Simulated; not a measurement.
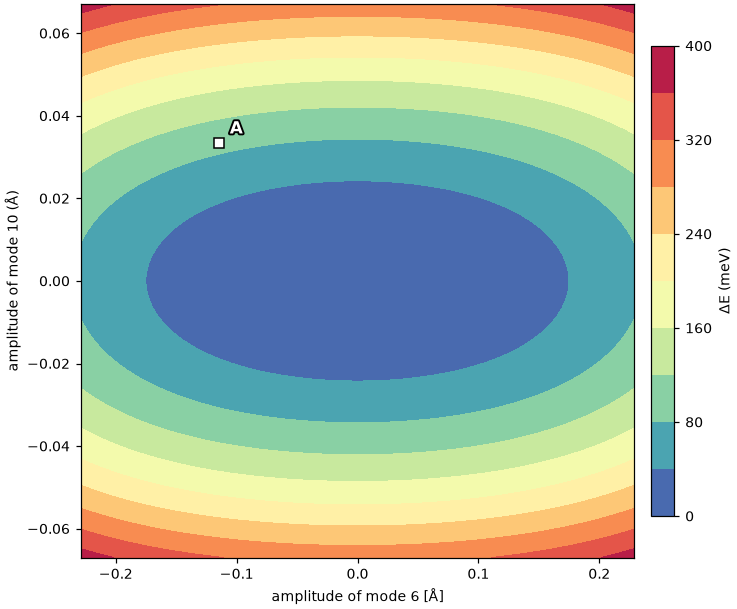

BN (P6_3/mmc, No. 194; 4 atoms in the cell). 
- The energy is mapped over two normal modes frozen in (zone-centre modes of the 4-atom cell of this scan).
- First axis: amplitude of mode 6 (113 cm⁻¹), largest displacement. Second axis: amplitude of mode 10 (1386 cm⁻¹), largest displacement.
- Nothing is relaxed (the cell and all other modes fixed).
- Grid: 9 × 9 points; 25 points were computed and 56 follow by symmetry.
- Points are written as (first, second).
- All energies are given in meV per cell relative to the lowest grid point.
- Computed with DFT LDA, scalar-relativistic, plane waves, PAW. Settings: cutoff 520 eV, k-mesh 12×12×4 in the order of the run's cell vectors, gaussian smearing 0.05 eV, no spin polarisation.

In the figure: filled contours, the point A. Between grid points the surface is interpolated.

Is A at rest? If not, where is it pushed?

A, at (−0.115 Å, 0.034 Å), is not a stationary point. The computed force is 290 meV for each Å towards larger values of the first coordinate and 4500 meV for each Å towards smaller values of the second coordinate.

PAW datasets: the set soft_1.

Time and hardware: the run behind this (4 atoms in its input) needed 12 min (wall time) on one thread of Arm Neoverse N1. The command was `dft run input.yaml --threads 1 --pin off --max-ram 2048MiB --backend cpu --events-out ev --progress --plain --runs-dir out`. The host was shared, so the time is rough. The program was a development build.
